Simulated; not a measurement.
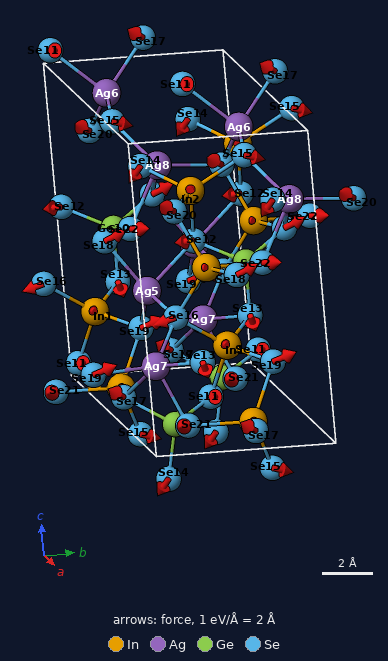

Starting geometry of solid In$_{2}$Ag$_{2}$GeSe$_{6}$ (set up in Cc) with the computed forces as red arrows. The picture is a ball-and-stick view of the conventional cell (2 times the calculation's cell), seen slightly off an axis. Lengths and directions refer to the drawn axes.

Computed with DFT, PBE, plane-wave PAW, default files, scalar-relativistic.

Input file:
```yaml
crystal:
  lattice:
    - [6.346, -3.746, 0.0]
    - [6.346, 3.746, 0.0]
    - [-4.2206539282, 0.0, 11.9187590134]
  atoms:
    - { symbol: In, position: [0.1676, 0.294, 0.2625] }
    - { symbol: In, position: [0.294, 0.1676, 0.7625] }
    - { symbol: In, position: [0.3194, 0.5034, 0.0641] }
    - { symbol: In, position: [0.5034, 0.3194, 0.5641] }
    - { symbol: Ag, position: [0.3883, 0.7989, 0.4167] }
    - { symbol: Ag, position: [0.7989, 0.3883, 0.9167] }
    - { symbol: Ag, position: [0.8019, 0.9799, 0.257] }
    - { symbol: Ag, position: [0.9799, 0.8019, 0.757] }
    - { symbol: Ge, position: [0.3989, 0.9279, 0.0053] }
    - { symbol: Ge, position: [0.9279, 0.3989, 0.5053] }
    - { symbol: Se, position: [0.0761, 0.0939, 0.0628] }
    - { symbol: Se, position: [0.0939, 0.0761, 0.5628] }
    - { symbol: Se, position: [0.8214, 0.3536, 0.3123] }
    - { symbol: Se, position: [0.3536, 0.8214, 0.8123] }
    - { symbol: Se, position: [0.0534, 0.5134, 0.877] }
    - { symbol: Se, position: [0.5134, 0.0534, 0.377] }
    - { symbol: Se, position: [0.6027, 0.6299, 0.0898] }
    - { symbol: Se, position: [0.6299, 0.6027, 0.5898] }
    - { symbol: Se, position: [0.1639, 0.6361, 0.2464] }
    - { symbol: Se, position: [0.6361, 0.1639, 0.7464] }
    - { symbol: Se, position: [0.6021, 0.1091, 0.051] }
    - { symbol: Se, position: [0.1091, 0.6021, 0.551] }
kpoints:
  mp_grid: { grid: [5, 5, 3] }
scf:
  occupations: { method: fermi_dirac, width: 0.02 }
hamiltonian:
  xc: pbe
  pseudopotentials: { kind: paw }
output:
  forces: true
  stress: true
  populations: true
  efg:
    quadrupole_moments_barn: { In: 0.772, Ge: -0.196 }
    contact_densities: true
  write_density: true
  write_potential: true
  elf: true
  volumetric_format: npy
relax:
  f_tol: 0.02
  max_steps: 60
```

Command:
```bash
dft run input.yaml --threads 4 --pin off --max-ram 8192MiB --backend cpu --events-out ev --progress --plain --runs-dir out
```

**Is this structure relaxed? If not, where do the atoms go?**

It isn't relaxed: the largest force vector, on Se atoms, is 0.61 eV/Å. The final displacements follow the starting forces only in part (cosine between the two patterns 0.54). The largest moves, 0.12 Å, are those of Ag5 and Ag6. Ag6 goes along [0 −1 1]. By element the largest moves are Ag 0.12 Å, Se 0.12 Å, In 0.07 Å, Ge 0.03 Å. The cell doesn't change. Near-neighbour distances that change, for instance: Ag7–Se17 3.466 → 3.298 Å, Ag5–Se12 2.854 → 2.765 Å, In1–Se19 2.574 → 2.646 Å, In3–Se17 2.579 → 2.644 Å. Among the angles between lasting bonds that change: Ag5–Se16–Ag7 132.0° → 136.6°, Se11–Ag6–Se15 102.6° → 107.1°, Ag8–Se22–Ge10 94.4° → 90.4°. The space group stays Cc (No. 9). After 5 geometry steps the energy has fallen by 9.2 meV per atom. Largest force component: 0.46 eV/Å at the start, 0.013 eV/Å at the end. The run took 10 min on 4 threads of AMD EPYC 7R43 64-Core Processor (Zen 3) (shared host), peak memory 4.4 GiB.
